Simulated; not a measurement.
Cu$_{3}$Sn: several calculations on one system

## 1. Relaxation

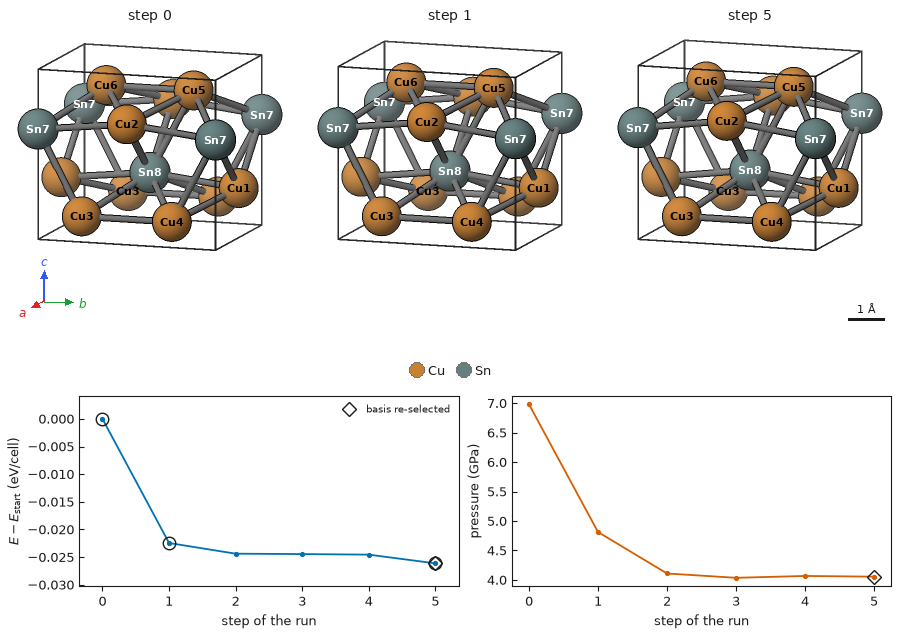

Frames of a relaxation of solid Cu$_{3}$Sn (set up in Pmmn), marked on the history of the run. Style: ball-and-stick. Shown: the cell of the calculation, slightly off an axis.

Case: biaxial strain in the a-b plane of -3.0 %; c and atoms relaxed.

Computed with DFT PBEsol, scalar-relativistic, plane waves, PAW.

Input file:
```yaml
crystal:
  lattice:
    - [4.1103251624, 0.0, 0.0]
    - [0.0, 5.2806677891, 0.0]
    - [0.0, 0.0, 4.8842532758]
  atoms:
    - { symbol: Cu, position: [0.5, 0.0, 0.2912234077] }
    - { symbol: Cu, position: [0.0, 0.5, 0.7087765923] }
    - { symbol: Cu, position: [0.0, 0.2461390597, 0.1509052218] }
    - { symbol: Cu, position: [0.0, 0.7538609403, 0.1509052218] }
    - { symbol: Cu, position: [0.5, 0.7461390597, 0.8490947782] }
    - { symbol: Cu, position: [0.5, 0.2538609403, 0.8490947782] }
    - { symbol: Sn, position: [0.0, 0.0, 0.6488343347] }
    - { symbol: Sn, position: [0.5, 0.5, 0.3511656653] }
basis:
  ecutwfc: 420
kpoints:
  mp_grid: { grid: [8, 8, 8] }
hamiltonian:
  xc: pbesol
scf:
  occupations: { method: gaussian, width: 0.1 }
output:
  forces: true
  stress: true
  eigenvalues: true
relax:
  adjacent_minimum: "off"
  f_tol: 0.008
  max_steps: 40
  cell: { stress_tol: 0.015, fix: [a, b, gamma] }
```

Command:
```bash
dft run input.yaml --threads 2 --pin off --max-ram 5120MiB --backend cpu --events-out ev --progress --plain --runs-dir out
```

### What happens along the run?

The largest moves relative to the cell, 0.029 Å, are those of Sn7 and Sn8. Sn8 goes along +c. Largest moves by element: Sn 0.029 Å, Cu 0.024 Å. The volume changes by +2.2 %, with a unchanged at 4.110 Å, b unchanged at 5.281 Å, c 4.884 → 4.990 Å (+2.2 %). Among the contacts that change: Cu3–Sn7 2.775 → 2.838 Å, Cu3–Sn7 (another image) 2.758 → 2.791 Å, Cu3–Sn8 2.641 → 2.664 Å, Cu1–Sn7 2.697 → 2.718 Å. The space group stays Pmmn (No. 59). Over 4 accepted moves (5 points after the start) the energy falls by 26.1 meV per cell of the calculation. The largest force component goes from 0.069 to 0.0013 eV/Å. Pressure: 6.98 GPa at the start and 4.06 GPa at the end. At 1 point the geometry stayed and the basis and grid were re-selected for the new cell (energy shift of 1.6 meV per cell of the calculation at most each time). The run took 2.5 min on 2 threads of Intel(R) Xeon(R) 6975P-C (Granite Rapids), with other jobs on the host, peak memory 1 GiB. Energy changes below include the shifts from bases selected anew. From step 0 to 1: volume +1.6 %, energy −22.4 meV per cell of the calculation. From step 1 to 5: Sn atoms move most (0.02 Å), volume +0.6 %, energy −3.7 meV per cell of the calculation.

| step | E − E(0), meV/atom | largest force component, eV/Å | pressure, GPa | volume, Å³/atom | note |
| --- | --- | --- | --- | --- | --- |
| 0 | 0.00 | 0.0689 | 6.98 | 13.252 |  |
| 1 | -2.81 | 0.0611 | 4.81 | 13.459 |  |
| 2 | -3.05 | 0.0249 | 4.11 | 13.530 |  |
| 3 | -3.06 | 0.0170 | 4.04 | 13.539 |  |
| 4 | -3.07 | 0.0014 | 4.07 | 13.538 |  |
| 5 | -3.27 | 0.0013 | 4.06 | 13.538 | same geometry, new basis |

## 2. Relaxation

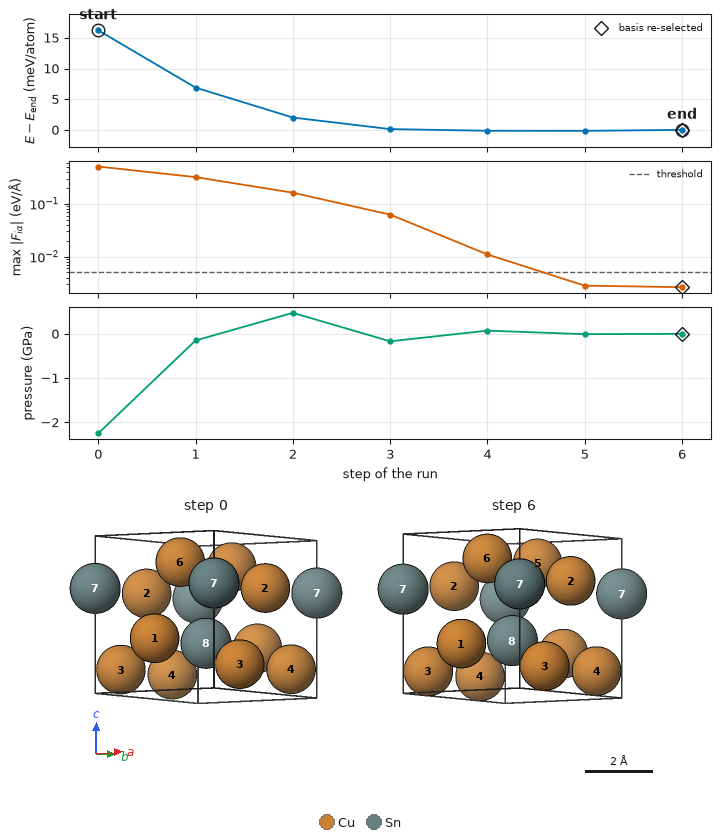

First and last geometry of a relaxation of solid Cu3Sn (set up in Pmmn), with the history of the run. A spheres-only model of the cell of the calculation, seen from a free direction.

Level of theory: DFT PBEsol, scalar-relativistic, plane waves, PAW. Set-up: plane-wave cutoff 420 eV; k-point mesh 8 × 8 × 8; occupations gaussian; smearing width 0.1 eV; no spin polarisation; cell and atoms relaxed; force threshold 0.005 eV/Å; at most 80 steps.

Read the history and describe the run.

Answer. It converged. After 5 accepted moves (6 points after the start) the energy has fallen by 16.2 meV per atom. The largest force component goes from 0.51 to 0.0026 eV/Å. Pressure: −2.25 GPa at the start and 0.00 GPa at the end. At 1 point the geometry stayed and the basis and grid were re-selected for the new cell (energy shift of 0.2 meV per atom at most each time). The largest moves relative to the cell, 0.18 Å, are those of Cu1 and Cu2. Cu2 goes along +c. Largest moves by element: Cu 0.18 Å, Sn 0.06 Å. Cell: a 4.320 → 4.237 Å (−1.9 %), b 5.490 → 5.444 Å (−0.8 %), c 4.740 → 4.798 Å (+1.2 %). Volume −1.5 %. Near-neighbour distances that change, for instance: Cu1–Cu5 2.739 → 2.980 Å, Cu1–Cu5 (another image) 2.739 → 2.562 Å, Cu3–Cu6 2.678 → 2.582 Å, Cu1–Cu3 2.677 → 2.598 Å. The space group stays Pmmn (No. 59).

## 3. Series

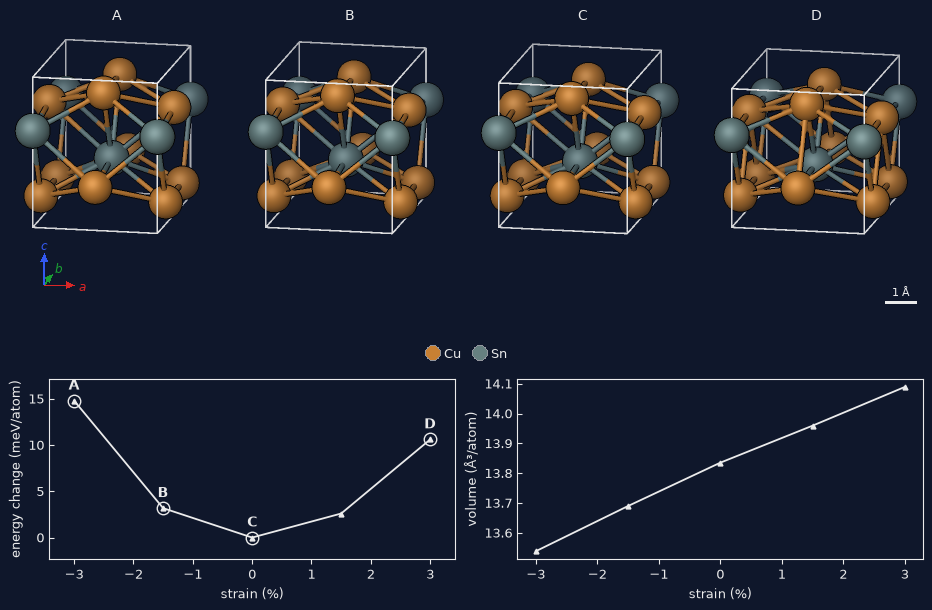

Members of a series of calculations on a crystal of Cu3Sn (set up in Pmmn), marked on the first curve. The picture is a ball-and-stick view of the cell of the calculation, seen slightly off an axis.

Computed with an electronic-structure code, DFT PBEsol, scalar-relativistic, plane waves, PAW. Settings: plane-wave cutoff 420 eV; k-point mesh 8 × 8 × 8; occupations gaussian; smearing width 0.1 eV; no spin polarisation.

Q: Which kind of strain is it, and how does the structure respond?

A: Biaxial strain in the a–b plane, c and atoms relaxed. A (strain −3.0 %): energy change 14.8 meV/atom, volume 13.54 Å³ per atom. B (strain −1.5 %): energy change 3.2 meV/atom, volume 13.69 Å³ per atom. C (strain 0.0 %): energy change 0.0 meV/atom, volume 13.84 Å³ per atom. D (strain 3.0 %): energy change 10.6 meV/atom, volume 14.09 Å³ per atom. The rest compares A with D. The volume changes by +4.1 %, with a 4.110 → 4.365 Å (+6.2 %), b 5.281 → 5.607 Å (+6.2 %), c 4.990 → 4.605 Å (−7.7 %). Some distances before and after: Cu–Cu 3.122 → 2.823 Å, Cu–Cu 2.606 → 2.810 Å, Cu–Sn 2.838 → 2.680 Å.
